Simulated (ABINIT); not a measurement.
System: WTe$_{2}$, space group P6_3/mmc (No. 194), 6 atoms in the cell.

```
W Te
1.0
     3.56155    0.00000    0.00000
    -1.78077    3.08439    0.00000
     0.00000    0.00000   14.84723
W Te
2 4
Direct
  0.66667 0.33333 0.75000
  0.33333 0.66667 0.25000
  0.33333 0.66667 0.62918
  0.66667 0.33333 0.37082
  0.66667 0.33333 0.12918
  0.33333 0.66667 0.87082
```

Method: LDA, JTH PAW LDA v2.0, no spin polarisation, no spin-orbit coupling, 9×9×2 k mesh, 435 eV cutoff, Fermi-Dirac smearing of 0.05 eV (ABINIT).

Predict the main features of the band structure and density of states. The path is Γ–M–K–Γ–A–L–H–A.

A semiconductor. The gap along this path is 0.94 eV and direct: both edges lie at K. At Γ the top valence band lies only 0.05 eV lower. The top valence level at K is a single band, not degenerate (spin aside). The next level lies only 0.15 eV lower. The direct gaps are 1.02 eV at H, 0.94 eV at K and 2.22 eV at M. Within the window shown, the tallest peak of the filled states lies 1.8 eV under the valence-band top, at about 8.4 states per eV and cell.

Spin-orbit coupling is left out, which matters for W and Te. LDA, GGA and most meta-GGA functionals understate gaps. The cell is at −4 GPa in this functional. The usual form of WTe2 is orthorhombic (Td).

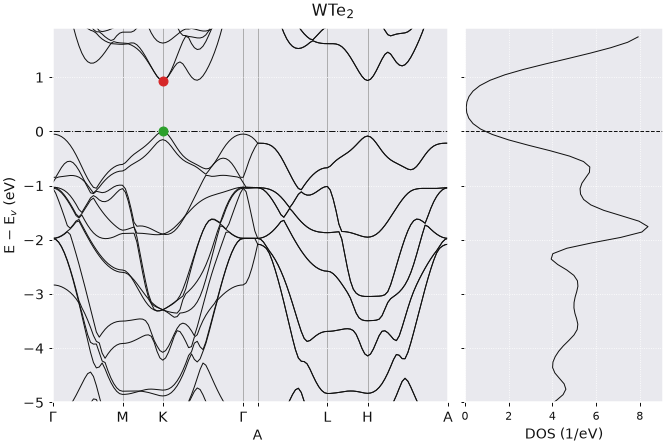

Band structure and density of states. Energies are counted from the top of the valence band. The path runs straight from each named point to the next. The DOS curve is built from the levels of the k mesh with Gaussians 0.55 eV wide, which also blur the band edges; ripples of that width can come from the mesh.

Time and hardware: the LDA band structure behind this (6 atoms in its input) needed 9.4 min of wall time on one thread of Arm Neoverse V1. Launch command: `abinit run.abi > log 2>&1`. The host was shared with other jobs.
